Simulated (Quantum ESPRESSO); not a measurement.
## Projected density-of-states run of TiNi (part 1 of 3)

- system: TiNi (2 atoms in the cell)
- method: Kohn-Sham DFT of a periodic cell, PBEsol, DFT+U, GBRV 1.5 PBEsol, spin-polarised (Quantum ESPRESSO 7.5)

The structure derives from a Materials Project entry.

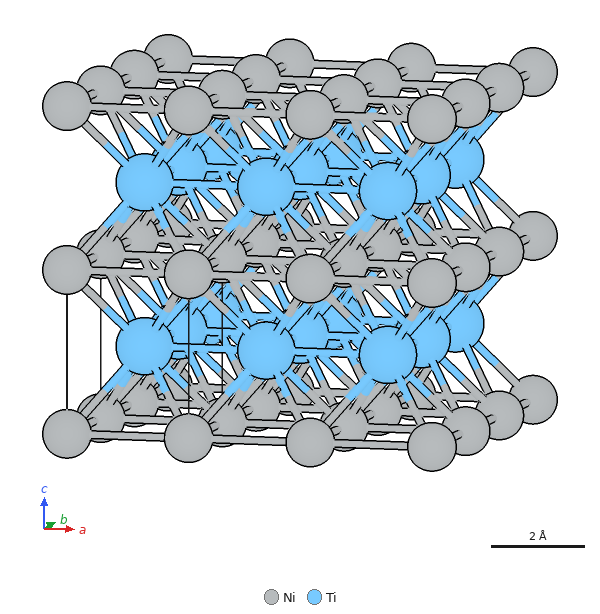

Fig. 1: The structure (ball-and-stick view of the cell of the calculation, repeated 3 × 3 × 2, seen slightly off an axis).

**Input**
```
&CONTROL
  calculation = 'scf'
  prefix = 'pwscf'
  outdir = './tmp'
  pseudo_dir = './pseudo'
  tprnfor = .true.
  tstress = .true.
  disk_io = 'low'
/
&SYSTEM
  ibrav = 0
  celldm(1) = 8
  nat = 2
  ntyp = 2
  ecutwfc = 45
  ecutrho = 360
  nbnd = 25
  occupations = 'smearing'
  smearing = 'fd'
  degauss = 0.00367493
  nspin = 2
  starting_magnetization(1) = 0.0556
  starting_magnetization(2) = -0.0833
/
&ELECTRONS
  conv_thr = 4d-10
  electron_maxstep = 120
  mixing_beta = 0.3
/
ATOMIC_SPECIES
Ni    58.6934 ni_pbesol_v1.4.uspp.F.UPF
Ti    47.8670 ti_pbesol_v1.4.uspp.F.UPF
CELL_PARAMETERS alat
  0.6462398001162   0.0000000000000   0.0000000000000
  0.0000000000000   0.6462398001162   0.0000000000000
  0.0000000000000   0.0000000000000   0.8459855049995
ATOMIC_POSITIONS crystal
Ni     0.0000000000    0.0000000000    0.0000000000
Ti     0.5000000000    0.5000000000    0.5000000000
K_POINTS automatic
4 4 4 0 0 0
HUBBARD {ortho-atomic}
U Ni-3d 5.0
U Ti-3d 5.0
```

**File pp_density.in**
```
&INPUTPP
  prefix = 'pwscf'
  outdir = './tmp'
  filplot = 'density.dat'
  plot_num = 0
/
&PLOT
  nfile = 1
  filepp(1) = 'density.dat'
  iflag = 3
  output_format = 6
  fileout = 'density.cube'
/
```

**File pp_potential.in**
```
&INPUTPP
  prefix = 'pwscf'
  outdir = './tmp'
  filplot = 'potential.dat'
  plot_num = 11
/
&PLOT
  nfile = 1
  filepp(1) = 'potential.dat'
  iflag = 3
  output_format = 6
  fileout = 'potential.cube'
/
```

**File pp_spin.in**
```
&INPUTPP
  prefix = 'pwscf'
  outdir = './tmp'
  filplot = 'spin.dat'
  plot_num = 6
/
&PLOT
  nfile = 1
  filepp(1) = 'spin.dat'
  iflag = 3
  output_format = 6
  fileout = 'spin.cube'
/
```

**File nscf.in**
```
&CONTROL
  calculation = 'nscf'
  prefix = 'pwscf'
  outdir = './tmp'
  pseudo_dir = './pseudo'
  disk_io = 'low'
/
&SYSTEM
  ibrav = 0
  celldm(1) = 8
  nat = 2
  ntyp = 2
  ecutwfc = 45
  ecutrho = 360
  nbnd = 25
  occupations = 'tetrahedra_opt'
  nspin = 2
  starting_magnetization(1) = 0.0556
  starting_magnetization(2) = -0.0833
/
&ELECTRONS
  conv_thr = 1d-08
  electron_maxstep = 120
  mixing_beta = 0.3
  startingwfc = 'random'
/
ATOMIC_SPECIES
Ni    58.6934 ni_pbesol_v1.4.uspp.F.UPF
Ti    47.8670 ti_pbesol_v1.4.uspp.F.UPF
CELL_PARAMETERS alat
  0.6462398001162   0.0000000000000   0.0000000000000
  0.0000000000000   0.6462398001162   0.0000000000000
  0.0000000000000   0.0000000000000   0.8459855049995
ATOMIC_POSITIONS crystal
Ni     0.0000000000    0.0000000000    0.0000000000
Ti     0.5000000000    0.5000000000    0.5000000000
K_POINTS automatic
6 6 6 0 0 0
HUBBARD {ortho-atomic}
U Ni-3d 5.0
U Ti-3d 5.0
```

**File projwfc.in**
```
&PROJWFC
  prefix = 'pwscf'
  outdir = './tmp'
  filpdos = 'p'
  Emin = 1
  Emax = 26
  DeltaE = 0.05
/
```

Command:
```bash
OMP_NUM_THREADS=1 mpirun -n 2 pw.x -nk 2 -in pw.in > pw.out
OMP_NUM_THREADS=1 mpirun -n 1 pp.x -in pp_density.in > pp_density.out
OMP_NUM_THREADS=1 mpirun -n 1 pp.x -in pp_potential.in > pp_potential.out
OMP_NUM_THREADS=1 mpirun -n 1 pp.x -in pp_spin.in > pp_spin.out
OMP_NUM_THREADS=1 mpirun -n 2 pw.x -nk 2 -in nscf.in > nscf.out
OMP_NUM_THREADS=1 mpirun -n 1 projwfc.x -in projwfc.in > projwfc.out
```

**Output**
```
This program is part of the open-source Quantum ESPRESSO suite
     for quantum simulation of materials; please cite
         "P. Giannozzi et al., J. Phys.:Condens. Matter 21 395502 (2009);
         "P. Giannozzi et al., J. Phys.:Condens. Matter 29 465901 (2017);
         "P. Giannozzi et al., J. Chem. Phys. 152 154105 (2020);
          URL
     in publications or presentations arising from this work. More details at

     Message from routine setup:
     using ibrav=0 with symmetry is DISCOURAGED, use correct ibrav instead

     K-points division:     npool     =       2
     Subspace diagonalization in iterative solution of the eigenvalue problem:
     a serial algorithm will be used

     G-vector sticks info
     --------------------
     sticks:   dense  smooth     PW     G-vecs:    dense   smooth      PW
     Sum         761     377    121                20929     7341    1393

     Using Slab Decomposition

     bravais-lattice index     =            0
     lattice parameter (alat)  =       8.0000  a.u.
     unit-cell volume          =     180.8924 (a.u.)^3
     number of atoms/cell      =            2
     number of atomic types    =            2
     number of electrons       =        30.00
     number of Kohn-Sham states=           25
     kinetic-energy cutoff     =      45.0000  Ry
     charge density cutoff     =     360.0000  Ry
     scf convergence threshold =      4.0E-10
     mixing beta               =       0.3000
     number of iterations used =            8  plain     mixing
     Exchange-correlation= SLA  PW   PSX  PSC
                           (   1   4  10   8   0   0   0)
     Hubbard projectors: ortho-atomic
     Hubbard parameters of DFT+U (Dudarev formulation) in eV:
     U(Ni-3d) =  5.0000
     U(Ti-3d) =  5.0000

     Internal variables: lda_plus_u =T, lda_plus_u_kind = 0

     Internal variables: orbital_resolved =F, hub_pot_fix =F, apply_U = F

     celldm(1)=   8.000000  celldm(2)=   0.000000  celldm(3)=   0.000000
     celldm(4)=   0.000000  celldm(5)=   0.000000  celldm(6)=   0.000000

     crystal axes: (cart. coord. in units of alat)
               a(1) = (   0.646240   0.000000   0.000000 )
               a(2) = (   0.000000   0.646240   0.000000 )
               a(3) = (   0.000000   0.000000   0.845986 )

     reciprocal axes: (cart. coord. in units 2 pi/alat)
               b(1) = (  1.547413  0.000000  0.000000 )
               b(2) = (  0.000000  1.547413  0.000000 )
               b(3) = (  0.000000  0.000000  1.182053 )

     PseudoPot. # 1 for Ni read from file:
     ni_pbesol_v1.4.uspp.F.UPF
     Pseudo is Ultrasoft + core correction, Zval = 18.0
     Generated by new atomic code, or converted to UPF format
     Using radial grid of  865 points,  6 beta functions with:
                l(1) =   0
                l(2) =   0
                l(3) =   1
                l(4) =   1
                l(5) =   2
                l(6) =   2
     Q(r) pseudized with 10 coefficients,  rinner =    0.980   0.980   0.980
                                                       0.980   0.980

     PseudoPot. # 2 for Ti read from file:
     ti_pbesol_v1.4.uspp.F.UPF
     Pseudo is Ultrasoft + core correction, Zval = 12.0
     Generated by new atomic code, or converted to UPF format
     Using radial grid of  851 points,  6 beta functions with:
                l(1) =   0
                l(2) =   0
                l(3) =   1
                l(4) =   1
                l(5) =   2
                l(6) =   2
     Q(r) pseudized with  6 coefficients,  rinner =    1.000   1.000   1.000
                                                       1.000   1.000

     atomic species   valence    mass     pseudopotential
     Ni               18.00    58.69340     Ni( 1.00)
     Ti               12.00    47.86700     Ti( 1.00)

     Starting magnetic structure
     atomic species   magnetization
     Ni              0.056
     Ti             -0.083

     16 Sym. Ops., with inversion, found

   Cartesian axes

     site n.     atom                  positions (alat units)
         1        Ni     tau(   1) = (   0.0000000   0.0000000   0.0000000  )
         2        Ti     tau(   2) = (   0.3231199   0.3231199   0.4229928  )

     number of k points=    18  Fermi-Dirac smearing, width (Ry)=  0.0037
                       cart. coord. in units 2pi/alat
        k(    1) = (   0.0000000   0.0000000   0.0000000), wk =   0.0156250
        k(    2) = (   0.0000000   0.0000000   0.2955133), wk =   0.0312500
        k(    3) = (   0.0000000   0.0000000  -0.5910267), wk =   0.0156250
        k(    4) = (   0.0000000   0.3868533   0.0000000), wk =   0.0625000
        k(    5) = (   0.0000000   0.3868533   0.2955133), wk =   0.1250000
        k(    6) = (   0.0000000   0.3868533  -0.5910267), wk =   0.0625000
        k(    7) = (   0.0000000  -0.7737066   0.0000000), wk =   0.0312500
        k(    8) = (   0.0000000  -0.7737066   0.2955133), wk =   0.0625000
        k(    9) = (   0.0000000  -0.7737066  -0.5910267), wk =   0.0312500
        k(   10) = (   0.3868533   0.3868533   0.0000000), wk =   0.0625000
        k(   11) = (   0.3868533   0.3868533   0.2955133), wk =   0.1250000
        k(   12) = (   0.3868533   0.3868533  -0.5910267), wk =   0.0625000
        k(   13) = (   0.3868533  -0.7737066   0.0000000), wk =   0.0625000
        k(   14) = (   0.3868533  -0.7737066   0.2955133), wk =   0.1250000
        k(   15) = (   0.3868533  -0.7737066  -0.5910267), wk =   0.0625000
        k(   16) = (  -0.7737066  -0.7737066   0.0000000), wk =   0.0156250
        k(   17) = (  -0.7737066  -0.7737066   0.2955133), wk =   0.0312500
        k(   18) = (  -0.7737066  -0.7737066  -0.5910267), wk =   0.0156250

     Dense  grid:    20929 G-vectors     FFT dimensions: (  32,  32,  45)

     Smooth grid:     7341 G-vectors     FFT dimensions: (  24,  24,  30)

     Check: negative core charge=   -0.000014
     Generating pointlists ...
     new r_m :   0.2569 (alat units)  2.0549 (a.u.) for type    1
     new r_m :   0.2569 (alat units)  2.0549 (a.u.) for type    2

     Initial potential from superposition of free atoms

     starting charge      27.0000, renormalised to      30.0000

     negative rho (up, down):  6.099E-04 7.208E-04

     STARTING HUBBARD OCCUPATIONS:

     =================== HUBBARD OCCUPATIONS ===================
     ------------------------ ATOM    1 ------------------------
     Tr[ns(  1)] (up, down, total) =   5.00000  3.00000  8.00000
     Atomic magnetic moment for atom   1 =   2.00000
     SPIN  1
     eigenvalues:
       1.000  1.000  1.000  1.000  1.000
     eigenvectors (columns):
       1.000  0.000  0.000  0.000  0.000
       0.000  1.000  0.000  0.000  0.000
       0.000  0.000  1.000  0.000  0.000
       0.000  0.000  0.000  1.000  0.000
       0.000  0.000  0.000  0.000  1.000
     occupation matrix ns (before diag.):
       1.000  0.000  0.000  0.000  0.000
       0.000  1.000  0.000  0.000  0.000
       0.000  0.000  1.000  0.000  0.000
       0.000  0.000  0.000  1.000  0.000
       0.000  0.000  0.000  0.000  1.000
     SPIN  2
     eigenvalues:
       0.600  0.600  0.600  0.600  0.600
     eigenvectors (columns):
       1.000  0.000  0.000  0.000  0.000
       0.000  1.000  0.000  0.000  0.000
       0.000  0.000  1.000  0.000  0.000
       0.000  0.000  0.000  1.000  0.000
       0.000  0.000  0.000  0.000  1.000
     occupation matrix ns (before diag.):
       0.600  0.000  0.000  0.000  0.000
       0.000  0.600  0.000  0.000  0.000
       0.000  0.000  0.600  0.000  0.000
       0.000  0.000  0.000  0.600  0.000
       0.000  0.000  0.000  0.000  0.600
     ------------------------ ATOM    2 ------------------------
     Tr[ns(  2)] (up, down, total) =   0.00000  1.00000  1.00000
     Atomic magnetic moment for atom   2 =  -1.00000
     SPIN  1
     eigenvalues:
       0.000  0.000  0.000  0.000  0.000
     eigenvectors (columns):
       1.000  0.000  0.000  0.000  0.000
       0.000  1.000  0.000  0.000  0.000
       0.000  0.000  1.000  0.000  0.000
       0.000  0.000  0.000  1.000  0.000
       0.000  0.000  0.000  0.000  1.000
     occupation matrix ns (before diag.):
       0.000  0.000  0.000  0.000  0.000
       0.000  0.000  0.000  0.000  0.000
       0.000  0.000  0.000  0.000  0.000
       0.000  0.000  0.000  0.000  0.000
       0.000  0.000  0.000  0.000  0.000
     SPIN  2
     eigenvalues:
       0.200  0.200  0.200  0.200  0.200
     eigenvectors (columns):
       1.000  0.000  0.000  0.000  0.000
       0.000  1.000  0.000  0.000  0.000
       0.000  0.000  1.000  0.000  0.000
       0.000  0.000  0.000  1.000  0.000
       0.000  0.000  0.000  0.000  1.000
     occupation matrix ns (before diag.):
       0.200  0.000  0.000  0.000  0.000
       0.000  0.200  0.000  0.000  0.000
       0.000  0.000  0.200  0.000  0.000
       0.000  0.000  0.000  0.200  0.000
       0.000  0.000  0.000  0.000  0.200

     Number of occupied Hubbard levels =    9.0000

     Atomic wfc used for Hubbard projectors are orthogonalized

     Starting wfcs are   23 randomized atomic wfcs +    2 random wfcs

     Self-consistent Calculation

     iteration #  1     ecut=    45.00 Ry     beta= 0.30
     Davidson diagonalization with overlap
     ethr =  1.00E-02,  avg # of iterations =  5.6

     =================== HUBBARD OCCUPATIONS ===================
     ------------------------ ATOM    1 ------------------------
     Tr[ns(  1)] (up, down, total) =   0.63775  0.38677  1.02452
     Atomic magnetic moment for atom   1 =   0.25099
     SPIN  1
     eigenvalues:
       0.089  0.115  0.125  0.154  0.154
     eigenvectors (columns):
      -1.000 -0.000  0.000  0.000 -0.000
      -0.000  0.000 -0.000 -0.618  0.786
       0.000  0.000 -0.000 -0.786 -0.618
       0.000 -1.000 -0.000 -0.000  0.000
       0.000 -0.000  1.000 -0.000 -0.000
     occupation matrix ns (before diag.):
       0.089 -0.000  0.000  0.000  0.000
      -0.000  0.154 -0.000  0.000  0.000
       0.000 -0.000  0.154  0.000  0.000
       0.000  0.000  0.000  0.115 -0.000
       0.000  0.000  0.000 -0.000  0.125
     SPIN  2
     eigenvalues:
       0.055  0.062  0.080  0.095  0.095
     eigenvectors (columns):
       1.000 -0.000  0.000 -0.000 -0.000
       0.000  0.000 -0.000  0.719  0.695
      -0.000  0.000 -0.000  0.695 -0.719
      -0.000 -1.000 -0.000  0.000  0.000
      -0.000 -0.000  1.000  0.000 -0.000
     occupation matrix ns (before diag.):
       0.055 -0.000  0.000  0.000  0.000
      -0.000  0.095 -0.000  0.000  0.000
       0.000 -0.000  0.095  0.000  0.000
       0.000  0.000  0.000  0.062 -0.000
       0.000  0.000  0.000 -0.000  0.080
     ------------------------ ATOM    2 ------------------------
     Tr[ns(  2)] (up, down, total) =   3.03965  3.60509  6.64474
     Atomic magnetic moment for atom   2 =  -0.56544
     SPIN  1
     eigenvalues:
       0.478  0.629  0.629  0.641  0.663
     eigenvectors (columns):
      -0.000 -0.000  0.000 -1.000  0.000
      -0.000 -0.614  0.789  0.000  0.000
      -0.000 -0.789 -0.614  0.000  0.000
       1.000 -0.000  0.000 -0.000 -0.000
       0.000  0.000  0.000  0.000  1.000
     occupation matrix ns (before diag.):
       0.641 -0.000 -0.000  0.000  0.000
      -0.000  0.629 -0.000  0.000  0.000
      -0.000 -0.000  0.629  0.000  0.000
       0.000  0.000  0.000  0.478 -0.000
       0.000  0.000  0.000 -0.000  0.663
     SPIN  2
     eigenvalues:
       0.585  0.731  0.731  0.766  0.792
     eigenvectors (columns):
      -0.000 -0.000  0.000 -1.000  0.000
      -0.000 -0.712  0.702  0.000  0.000
      -0.000 -0.702 -0.712  0.000  0.000
       1.000 -0.000  0.000 -0.000 -0.000
       0.000  0.000  0.000  0.000  1.000
     occupation matrix ns (before diag.):
       0.766 -0.000 -0.000  0.000  0.000
      -0.000  0.731 -0.000  0.000  0.000
      -0.000 -0.000  0.731  0.000  0.000
       0.000  0.000  0.000  0.585 -0.000
       0.000  0.000  0.000 -0.000  0.792

     Number of occupied Hubbard levels =    7.6693

     negative rho (up, down):  3.676E-04 3.062E-04

     total energy              =    -444.54711377 Ry
     estimated scf accuracy    <      60.87934097 Ry

     total magnetization       =    -0.14 Bohr mag/cell
     absolute magnetization    =     0.94 Bohr mag/cell

     iteration #  2     ecut=    45.00 Ry     beta= 0.30
     Davidson diagonalization with overlap
     ethr =  1.00E-02,  avg # of iterations =  3.2

     negative rho (up, down):  4.744E-04 4.257E-04

     total energy              =    -461.05664097 Ry
     estimated scf accuracy    <      24.15292051 Ry

     total magnetization       =     0.08 Bohr mag/cell
     absolute magnetization    =     0.13 Bohr mag/cell

     iteration #  3     ecut=    45.00 Ry     beta= 0.30
     Davidson diagonalization with overlap
     ethr =  1.00E-02,  avg # of iterations =  2.1

     negative rho (up, down):  6.016E-04 5.583E-04

     total energy              =    -460.72171057 Ry
     estimated scf accuracy    <       6.97199893 Ry

     total magnetization       =    -0.09 Bohr mag/cell
     absolute magnetization    =     0.20 Bohr mag/cell
```

The Quantum ESPRESSO run behind this (2 atoms in its input) needed 2 min of wall time on 2 MPI ranks of Intel Xeon at 2.5 GHz (Skylake/Cascade Lake). The host was shared with other jobs.
